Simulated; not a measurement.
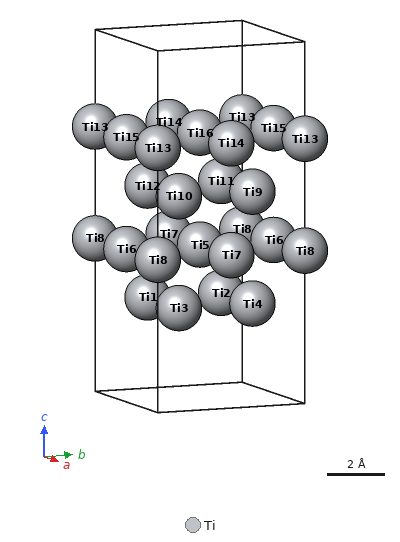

Figure 1. The starting structure (spheres-only view of the cell of the calculation, with the vacuum cut short, seen slightly off an axis; atoms are numbered from 1 in the order of the input). An atom can appear more than once, as a periodic image.

# Geometry relaxation of Ti (part 1 of 3)

Ti (slab, 16 atoms in the cell), computed with DFT PBE+D3(BJ), scalar-relativistic, plane waves, PAW, no spin polarisation.

The structure derives from an entry of the Crystallography Open Database. The input holds or restrains some coordinates. It belongs to a series of runs on one base structure; here: clean slab, lower half held. Figures and captions count atoms from 1; the log counts them from 0 in places.

### The input
```yaml
crystal:
  lattice:
    - [5.7102790035, 0.0, 0.0]
    - [0.0, 5.7102790035, 0.0]
    - [0.0, 0.0, 23.0566655087]
  atoms:
    - { symbol: Ti, position: [0.25, 0.25, 0.3686569507] }
    - { symbol: Ti, position: [0.25, 0.75, 0.3686569507] }
    - { symbol: Ti, position: [0.75, 0.25, 0.3686569507] }
    - { symbol: Ti, position: [0.75, 0.75, 0.3686569507] }
    - { symbol: Ti, position: [0.5, 0.5, 0.4562189836] }
    - { symbol: Ti, position: [0.5, 0.0, 0.4562189836] }
    - { symbol: Ti, position: [0.0, 0.5, 0.4562189836] }
    - { symbol: Ti, position: [0.0, 0.0, 0.4562189836] }
    - { symbol: Ti, position: [0.75, 0.75, 0.5437810164] }
    - { symbol: Ti, position: [0.75, 0.25, 0.5437810164] }
    - { symbol: Ti, position: [0.25, 0.75, 0.5437810164] }
    - { symbol: Ti, position: [0.25, 0.25, 0.5437810164] }
    - { symbol: Ti, position: [0.0, 0.0, 0.6313430493] }
    - { symbol: Ti, position: [0.0, 0.5, 0.6313430493] }
    - { symbol: Ti, position: [0.5, 0.0, 0.6313430493] }
    - { symbol: Ti, position: [0.5, 0.5, 0.6313430493] }
basis:
  ecutwfc: 420
kpoints:
  mp_grid: { grid: [5, 5, 1] }
hamiltonian:
  xc: pbe
  dispersion: d3bj
scf:
  occupations: { method: gaussian, width: 0.1 }
output:
  forces: true
  eigenvalues: true
  write_density: true
  write_potential: true
  elf: true
  volumetric_format: npy
relax:
  adjacent_minimum: "off"
  f_tol: 0.03
  max_steps: 70
  constraints: [{ sites: [0, 1, 2, 3, 4, 5, 6, 7] }]
efield:
  axis: 3
  dipole_correction: true
  ramp_width: 0.04
```

Run as:
```bash
dft run input.yaml --threads 4 --pin off --max-ram 10240MiB --backend cpu --events-out ev --progress --plain --runs-dir out
```

### Output
```
Engine: dft, x86_64-unknown-linux-gnu
Pseudopotentials: kind: paw
Pseudopotential: Ti, paw, valence charge 12, recommended cutoff 420 eV (normal), Ti.paw
Functional definition: PBE
  parameter kappa = 0.804
  parameter beta = 0.06672455060314922
  exchange = pbe_x(kappa = kappa, mu = beta*pi^2/3)
  correlation = pbe_c(beta = beta)
Crystal: 16 atoms, lattice volume = 751.815 Å³
Basis set: ecut = 420 eV, 14753 PW (Γ), exchange–correlation on 80×80×320 points (8 copies of the dense FFT grid, shifted against one another)
Bands: 116, of which v1, the nominal top of the filled ones, is band 96 counted from 1 (95 counted from 0)
Symmetry: 32 space group operations
k-points: 6 of 25
Non-local potential: Ti, projectors of the file, l = 0: 3, l = 1: 2, l = 2: 3, l = 3: 1
PAW form: soft (Blöchl's): semilocal exchange-correlation on the pseudo side does not see the compensation charge
PAW one-centre angular grid: Ti, 590 points (default); XC on 64 Gauss nodes
Initial density: superposition of atomic densities (neutral atoms: chi_scale 0, normalization atom), corrected by the library's trained network
Initial wavefunctions: pseudopotential atomic-orbital guess
Functional: x = pbe(κ = 0.804, μ = 0.2195149727645171), c = pbe(β = 0.06672455060314922)
SCF iter   1: F=—  HF=-39993.970152 eV  |F-HF|=—  |Δ(HF+E_count)|=         —  Δρ=2.62e-3  dr2=1.31e-1  ethr=1.77e-3  p=-0.000 e·Å  D=-1.18e-14 V/Å  ΔV_dip=0.00 eV  dr2_dipole=6.48e-7  V_vac-E_F(+/−)=3.79/3.79 eV  ⟨swp⟩=9.5  Hψ=3234  notcnv=0
efield: sawtooth ramp at fractional position 0.9800 (placed from the atoms, in the widest stretch of the axis that holds none; the zero of the levels goes with the place), width 0.0400; the density the first Hamiltonian is built on has a dipole p = -0.000 e·Å; the dipole correction subtracts the counter field D = -1.18e-14 V/Å, which shifts the + side's vacuum level by +0.00 eV against the − side's; the planar-averaged density in the ramp window peaks in size at 4.4e-5 e/Å³
preconditioner: auto → LDOS  [metal: Δε(μ)=0.007 eV  Ē_g=2.183 eV  σ=0.100 eV  W_gap=0.04  n_scr=110 (ndim 8)  ℏωp=10.8 eV  f_vac=0.560  D(μ)=42.28/eV (n_scr^D=398)  β→1.0]
SCF iter   2: F=—  HF=-39993.958410 eV  |F-HF|=—  |Δ(HF+E_count)|=   1.17e-2  Δρ=1.91e-3  dr2=9.67e-2  ethr=6.84e-5  p=-0.000 e·Å  D=-8.57e-6 V/Å  ΔV_dip=0.00 eV  dr2_dipole=6.91e-7  V_vac-E_F(+/−)=4.00/4.00 eV  ⟨swp⟩=3.2  Hψ=1281  notcnv=0  defer=13
SCF iter   3: F=—  HF=-39993.962547 eV  |F-HF|=—  |Δ(HF+E_count)|=   4.14e-3  Δρ=4.50e-4  dr2=7.06e-3  ethr=5.04e-5  p=-0.000 e·Å  D=-5.20e-6 V/Å  ΔV_dip=0.00 eV  dr2_dipole=1.35e-7  V_vac-E_F(+/−)=4.01/4.01 eV  ⟨swp⟩=2.0  Hψ=855  notcnv=0  defer=13
SCF iter   4: F=—  HF=-39993.962335 eV  |F-HF|=—  |Δ(HF+E_count)|=   2.12e-4  Δρ=2.41e-4  dr2=9.01e-4  ethr=3.68e-6  p=-0.000 e·Å  D=-4.49e-6 V/Å  ΔV_dip=0.00 eV  dr2_dipole=8.69e-8  V_vac-E_F(+/−)=4.05/4.05 eV  ⟨swp⟩=2.3  Hψ=862  notcnv=0  defer=13
SCF iter   5: F=—  HF=-39993.962384 eV  |F-HF|=—  |Δ(HF+E_count)|=   4.91e-5  Δρ=6.85e-5  dr2=1.20e-4  ethr=4.69e-7  p=-0.000 e·Å  D=-2.93e-6 V/Å  ΔV_dip=0.00 eV  dr2_dipole=2.43e-8  V_vac-E_F(+/−)=4.07/4.07 eV  ⟨swp⟩=2.7  Hψ=1216  notcnv=0  defer=9
SCF iter   6: F=—  HF=-39993.962438 eV  |F-HF|=—  |Δ(HF+E_count)|=   5.38e-5  Δρ=3.69e-5  dr2=3.60e-5  ethr=6.27e-8  p=-0.000 e·Å  D=-1.55e-6 V/Å  ΔV_dip=0.00 eV  dr2_dipole=5.06e-9  V_vac-E_F(+/−)=4.07/4.07 eV  ⟨swp⟩=2.3  Hψ=850  notcnv=0  defer=9
SCF iter   7: F=-39993.962456 eV  HF=-39993.962461 eV  |F-HF|=5.08e-6  |Δ(HF+E_count)|=   2.33e-5  Δρ=2.43e-5  dr2=9.67e-6  ethr=1.17e-8  p=-0.000 e·Å  D=-5.78e-7 V/Å  ΔV_dip=0.00 eV  dr2_dipole=9.70e-11  V_vac-E_F(+/−)=4.08/4.08 eV  ⟨swp⟩=24.3  Hψ=7158  notcnv=0
SCF 1 converged in 7 iterations: F = -39993.962456 eV  dr2 = 9.67e-6
  greatest PAW one-centre occupation: 0.999 electrons in one spin orbital (limit 2), on the Ti atom at site 11 (counted from 0), in its partial waves of l = 0
relax step   1: F+E_penalty+E_count = -39993.96245602 eV  Δ(F+E_penalty+E_count) = +0.000e0 eV  max|allowed force component| = 6.635e-1 eV/Å  Δτ_max = 0.0000 Å  (7 SCF iters, dr2 threshold 2.25e-5 eV, accepted)
Initial density: handed on by an earlier stage of this run
Initial wavefunctions: those handed on with the density
SCF iter   1: F=—  HF=-39994.585238 eV  |F-HF|=—  |Δ(HF+E_count)|=         —  Δρ=1.58e-2  dr2=2.00e1  ethr=3.10e-3  p=0.000 e·Å  D=1.08e-6 V/Å  ΔV_dip=-0.00 eV  dr2_dipole=4.62e0  V_vac-E_F(+/−)=4.08/4.08 eV  ⟨swp⟩=4.2  Hψ=1637  notcnv=0  defer=5
efield: sawtooth ramp at fractional position 0.9800 (handed on by an earlier solve), width 0.0400; the density the first Hamiltonian is built on has a dipole p = 0.000 e·Å; the dipole correction subtracts the counter field D = 1.08e-6 V/Å, which shifts the + side's vacuum level by -0.00 eV against the − side's; the planar-averaged density in the ramp window peaks in size at 6.1e-6 e/Å³
preconditioner: auto → LDOS  [metal: Δε(μ)=0.023 eV  Ē_g=2.237 eV  σ=0.100 eV  W_gap=0.13  n_scr=110 (ndim 8)  ℏωp=10.8 eV  f_vac=0.560  D(μ)=40.66/eV (n_scr^D=382)  β→1.0]
SCF iter   2: F=—  HF=-39994.067538 eV  |F-HF|=—  |Δ(HF+E_count)|=   5.18e-1  Δρ=6.32e-3  dr2=1.01e0  ethr=3.10e-3  p=-0.024 e·Å  D=-5.67e-3 V/Å  ΔV_dip=0.13 eV  dr2_dipole=1.76e-1  V_vac-E_F(+/−)=4.18/4.05 eV  ⟨swp⟩=2.0  Hψ=1074  notcnv=0  defer=34
SCF iter   3: F=—  HF=-39994.108490 eV  |F-HF|=—  |Δ(HF+E_count)|=   4.10e-2  Δρ=4.06e-3  dr2=3.05e-1  ethr=5.25e-4  p=-0.020 e·Å  D=-4.77e-3 V/Å  ΔV_dip=0.11 eV  dr2_dipole=1.97e-2  V_vac-E_F(+/−)=4.18/4.07 eV  ⟨swp⟩=2.3  Hψ=1212  notcnv=0  defer=36
SCF iter   4: F=—  HF=-39994.042091 eV  |F-HF|=—  |Δ(HF+E_count)|=   6.64e-2  Δρ=1.09e-3  dr2=1.76e-2  ethr=1.59e-4  p=-0.016 e·Å  D=-3.80e-3 V/Å  ΔV_dip=0.09 eV  dr2_dipole=4.33e-8  V_vac-E_F(+/−)=4.16/4.08 eV  ⟨swp⟩=2.3  Hψ=1207  notcnv=0  defer=36
SCF iter   5: F=—  HF=-39994.043294 eV  |F-HF|=—  |Δ(HF+E_count)|=   1.20e-3  Δρ=3.67e-4  dr2=2.89e-3  ethr=9.18e-6  p=-0.010 e·Å  D=-2.31e-3 V/Å  ΔV_dip=0.05 eV  dr2_dipole=5.52e-5  V_vac-E_F(+/−)=4.14/4.09 eV  ⟨swp⟩=2.8  Hψ=921  notcnv=0  defer=36
SCF iter   6: F=—  HF=-39994.043546 eV  |F-HF|=—  |Δ(HF+E_count)|=   2.52e-4  Δρ=1.21e-4  dr2=1.47e-4  ethr=1.50e-6  p=-0.006 e·Å  D=-1.44e-3 V/Å  ΔV_dip=0.03 eV  dr2_dipole=4.39e-5  V_vac-E_F(+/−)=4.13/4.10 eV  ⟨swp⟩=2.0  Hψ=923  notcnv=0  defer=36
SCF iter   7: F=—  HF=-39994.043735 eV  |F-HF|=—  |Δ(HF+E_count)|=   1.89e-4  Δρ=5.82e-5  dr2=1.72e-4  ethr=7.68e-8  p=-0.003 e·Å  D=-7.74e-4 V/Å  ΔV_dip=0.02 eV  dr2_dipole=4.47e-5  V_vac-E_F(+/−)=4.13/4.11 eV  ⟨swp⟩=3.5  Hψ=1258  notcnv=0  defer=36
SCF iter   8: F=-39994.043746 eV  HF=-39994.043752 eV  |F-HF|=5.84e-6  |Δ(HF+E_count)|=   1.64e-5  Δρ=2.16e-5  dr2=1.09e-5  ethr=1.43e-8  p=-0.002 e·Å  D=-4.95e-4 V/Å  ΔV_dip=0.01 eV  dr2_dipole=5.36e-7  V_vac-E_F(+/−)=4.12/4.11 eV  ⟨swp⟩=23.2  Hψ=6591  notcnv=0
SCF 2 converged in 8 iterations: F = -39994.043746 eV  dr2 = 1.09e-5
relax step   2: F+E_penalty+E_count = -39994.04374592 eV  Δ(F+E_penalty+E_count) = -8.129e-2 eV  max|allowed force component| = 4.128e-1 eV/Å  Δτ_max = 0.1287 Å  (8 SCF iters, dr2 threshold 2.75e-5 eV, accepted)
iter 1 solved again at ethr=1.24e-3 eV; its pass at ethr=3.10e-3 eV (dr2=2.39e0 eV) is discarded
SCF iter   1: F=—  HF=-39994.209069 eV  |F-HF|=—  |Δ(HF+E_count)|=         —  Δρ=7.41e-3  dr2=2.98e0  ethr=1.24e-3  p=-0.002 e·Å  D=-4.96e-4 V/Å  ΔV_dip=0.01 eV  dr2_dipole=2.99e-1  V_vac-E_F(+/−)=4.12/4.10 eV  ⟨swp⟩=1.0  Hψ=2057  notcnv=0  defer=27
efield: sawtooth ramp at fractional position 0.9800 (handed on by an earlier solve), width 0.0400; the density the first Hamiltonian is built on has a dipole p = -0.002 e·Å; the dipole correction subtracts the counter field D = -4.96e-4 V/Å, which shifts the + side's vacuum level by +0.01 eV against the − side's; the planar-averaged density in the ramp window peaks in size at 3.3e-6 e/Å³
preconditioner: auto → LDOS  [metal: Δε(μ)=0.035 eV  Ē_g=2.206 eV  σ=0.100 eV  W_gap=0.19  n_scr=110 (ndim 8)  ℏωp=10.8 eV  f_vac=0.556  D(μ)=38.62/eV (n_scr^D=346)  β→1.0]
SCF iter   2: F=—  HF=-39994.109609 eV  |F-HF|=—  |Δ(HF+E_count)|=   9.95e-2  Δρ=2.77e-3  dr2=6.30e-1  ethr=1.24e-3  p=-0.018 e·Å  D=-4.32e-3 V/Å  ΔV_dip=0.10 eV  dr2_dipole=2.83e-1  V_vac-E_F(+/−)=4.22/4.12 eV  ⟨swp⟩=2.7  Hψ=864  notcnv=0  defer=27
SCF iter   3: F=—  HF=-39994.109688 eV  |F-HF|=—  |Δ(HF+E_count)|=   7.91e-5  Δρ=7.42e-4  dr2=1.55e-2  ethr=3.28e-4  p=-0.006 e·Å  D=-1.37e-3 V/Å  ΔV_dip=0.03 eV  dr2_dipole=4.27e-4  V_vac-E_F(+/−)=4.15/4.12 eV  ⟨swp⟩=2.0  Hψ=804  notcnv=0  defer=32
SCF iter   4: F=—  HF=-39994.108985 eV  |F-HF|=—  |Δ(HF+E_count)|=   7.03e-4  Δρ=3.13e-4  dr2=1.39e-3  ethr=8.09e-6  p=-0.006 e·Å  D=-1.37e-3 V/Å  ΔV_dip=0.03 eV  dr2_dipole=2.05e-4  V_vac-E_F(+/−)=4.15/4.12 eV  ⟨swp⟩=2.8  Hψ=982  notcnv=0  defer=32
SCF iter   5: F=—  HF=-39994.108297 eV  |F-HF|=—  |Δ(HF+E_count)|=   6.87e-4  Δρ=1.01e-4  dr2=3.45e-4  ethr=7.24e-7  p=-0.004 e·Å  D=-1.05e-3 V/Å  ΔV_dip=0.02 eV  dr2_dipole=8.33e-5  V_vac-E_F(+/−)=4.14/4.12 eV  ⟨swp⟩=2.0  Hψ=1009  notcnv=0  defer=37
SCF iter   6: F=—  HF=-39994.108337 eV  |F-HF|=—  |Δ(HF+E_count)|=   3.92e-5  Δρ=4.58e-5  dr2=2.73e-5  ethr=1.80e-7  p=-0.003 e·Å  D=-8.30e-4 V/Å  ΔV_dip=0.02 eV  dr2_dipole=3.09e-6  V_vac-E_F(+/−)=4.14/4.12 eV  ⟨swp⟩=2.0  Hψ=849  notcnv=0  defer=37
SCF iter   7: F=-39994.108344 eV  HF=-39994.108343 eV  |F-HF|=5.99e-7  |Δ(HF+E_count)|=   6.70e-6  Δρ=1.86e-5  dr2=5.94e-6  ethr=5.55e-9  p=-0.003 e·Å  D=-7.04e-4 V/Å  ΔV_dip=0.02 eV  dr2_dipole=1.47e-8  V_vac-E_F(+/−)=4.13/4.12 eV  ⟨swp⟩=23.2  Hψ=7216  notcnv=0
SCF 3 converged in 7 iterations: F = -39994.108344 eV  dr2 = 5.94e-6
relax step   3: F+E_penalty+E_count = -39994.10834384 eV  Δ(F+E_penalty+E_count) = -6.460e-2 eV  max|allowed force component| = 4.744e-2 eV/Å  Δτ_max = 0.0774 Å  (7 SCF iters, dr2 threshold 1.06e-5 eV, accepted)
SCF iter   1: F=—  HF=-39994.110787 eV  |F-HF|=—  |Δ(HF+E_count)|=         —  Δρ=7.59e-4  dr2=5.86e-2  ethr=1.02e-4  p=-0.003 e·Å  D=-7.04e-4 V/Å  ΔV_dip=0.02 eV  dr2_dipole=1.83e-2  V_vac-E_F(+/−)=4.13/4.12 eV  ⟨swp⟩=1.8  Hψ=932  notcnv=0  defer=3
efield: sawtooth ramp at fractional position 0.9800 (handed on by an earlier solve), width 0.0400; the density the first Hamiltonian is built on has a dipole p = -0.003 e·Å; the dipole correction subtracts the counter field D = -7.04e-4 V/Å, which shifts the + side's vacuum level by +0.02 eV against the − side's; the planar-averaged density in the ramp window peaks in size at 3.1e-6 e/Å³
preconditioner: auto → LDOS  [metal: Δε(μ)=0.042 eV  Ē_g=2.208 eV  σ=0.100 eV  W_gap=0.22  n_scr=110 (ndim 8)  ℏωp=10.8 eV  f_vac=0.556  D(μ)=39.26/eV (n_scr^D=346)  β→1.0]
SCF iter   2: F=—  HF=-39994.109762 eV  |F-HF|=—  |Δ(HF+E_count)|=   1.02e-3  Δρ=2.37e-4  dr2=1.04e-3  ethr=3.05e-5  p=-0.002 e·Å  D=-4.20e-4 V/Å  ΔV_dip=0.01 eV  dr2_dipole=1.47e-4  V_vac-E_F(+/−)=4.13/4.12 eV  ⟨swp⟩=1.0  Hψ=804  notcnv=0  defer=4
SCF iter   3: F=—  HF=-39994.109894 eV  |F-HF|=—  |Δ(HF+E_count)|=   1.33e-4  Δρ=1.37e-4  dr2=3.63e-4  ethr=5.39e-7  p=-0.002 e·Å  D=-4.11e-4 V/Å  ΔV_dip=0.01 eV  dr2_dipole=1.37e-5  V_vac-E_F(+/−)=4.13/4.12 eV  ⟨swp⟩=2.5  Hψ=1147  notcnv=0  defer=4
SCF iter   4: F=—  HF=-39994.109810 eV  |F-HF|=—  |Δ(HF+E_count)|=   8.44e-5  Δρ=4.14e-5  dr2=2.58e-5  ethr=1.89e-7  p=-0.002 e·Å  D=-4.49e-4 V/Å  ΔV_dip=0.01 eV  dr2_dipole=7.64e-7  V_vac-E_F(+/−)=4.13/4.12 eV  ⟨swp⟩=2.0  Hψ=1118  notcnv=0  defer=4
SCF iter   5: F=—  HF=-39994.109169 eV  |F-HF|=—  |Δ(HF+E_count)|=   6.40e-4  Δρ=1.40e-5  dr2=3.56e-6  ethr=1.34e-8  p=-0.002 e·Å  D=-4.75e-4 V/Å  ΔV_dip=0.01 eV  dr2_dipole=7.70e-8  V_vac-E_F(+/−)=4.13/4.12 eV  ⟨swp⟩=2.8  Hψ=1014  notcnv=0  defer=4
SCF iter   6: F=—  HF=-39994.109171 eV  |F-HF|=—  |Δ(HF+E_count)|=   1.90e-6  Δρ=5.13e-6  dr2=2.50e-7  ethr=1.85e-9  p=-0.002 e·Å  D=-4.95e-4 V/Å  ΔV_dip=0.01 eV  dr2_dipole=6.54e-8  V_vac-E_F(+/−)=4.13/4.12 eV  ⟨swp⟩=2.0  Hψ=927  notcnv=0  defer=4
SCF iter   7: F=—  HF=-39994.109172 eV  |F-HF|=—  |Δ(HF+E_count)|=   2.80e-7  Δρ=2.04e-6  dr2=1.30e-7  ethr=5.21e-11  p=-0.002 e·Å  D=-5.04e-4 V/Å  ΔV_dip=0.01 eV  dr2_dipole=3.62e-8  V_vac-E_F(+/−)=4.13/4.12 eV  ⟨swp⟩=18.3  Hψ=5370  notcnv=0
SCF iter   8: F=-39994.109172 eV  HF=-39994.109172 eV  |F-HF|=6.63e-8  |Δ(HF+E_count)|=   5.19e-8  Δρ=1.34e-6  dr2=6.28e-8  ethr=5.21e-11  p=-0.002 e·Å  D=-5.06e-4 V/Å  ΔV_dip=0.01 eV  dr2_dipole=1.98e-8  V_vac-E_F(+/−)=4.13/4.12 eV  ⟨swp⟩=10.5  Hψ=4224  notcnv=0
SCF 4 converged in 8 iterations: F = -39994.109172 eV  dr2 = 6.28e-8
relax step   4: F+E_penalty+E_count = -39994.10917166 eV  Δ(F+E_penalty+E_count) = -8.278e-4 eV  max|allowed force component| = 7.012e-3 eV/Å  Δτ_max = 0.0058 Å  (8 SCF iters, accepted)
```

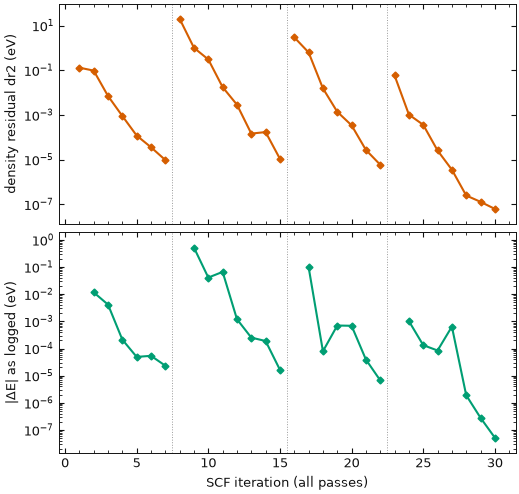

Figure 2. Convergence of the self-consistent field: density residual dr2 and size of the energy change against the SCF iteration. The dotted lines part the SCF passes of the relaxation: geometry steps, rejected trials and re-solves on a re-selected basis. The passes take 7, 8, 7 and 8 iterations.

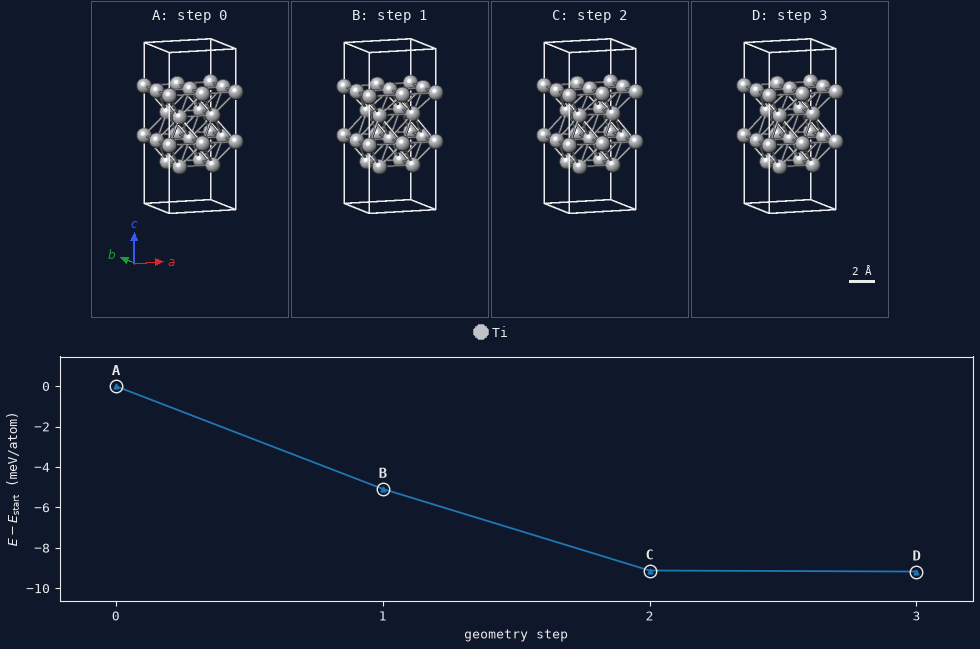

Figure 3. Frames of the restrained relaxation (ball-and-stick view of the cell of the calculation, with the vacuum cut short, seen slightly off an axis) above the curves, on which the letters mark them (the first geometry is step 0 here and step 1 in the log).

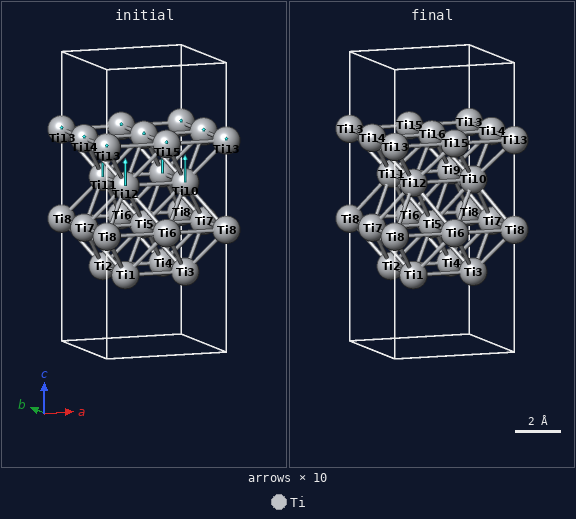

Figure 4. Before (left) and after (right) the restrained relaxation, at one scale (ball-and-stick view of the cell of the calculation, with the vacuum cut short, seen slightly off an axis). The teal arrows give the displacements, magnified 10 times. The largest moves, 0.13 Å, are those of Ti9, Ti10, Ti11 and Ti12. The cell stays as it was. Distances before and after: Ti5–Ti10 2.855 → 2.947 Å, Ti10–Ti13 2.855 → 2.779 Å. Over 3 geometry steps the energy falls by 9.2 meV per atom. The largest force component left free by the constraints goes from 0.66 to 0.007 eV/Å. (Atoms are counted from 1 in the order of the input.)

A run of the PBE+D3(BJ) relaxation behind this (16 atoms in its input) took 27 s of wall time on 4 threads of AMD EPYC 9R45 (Zen 5), with a peak memory of 2 GiB. The host was shared, so the time is rough. The program was a development build.
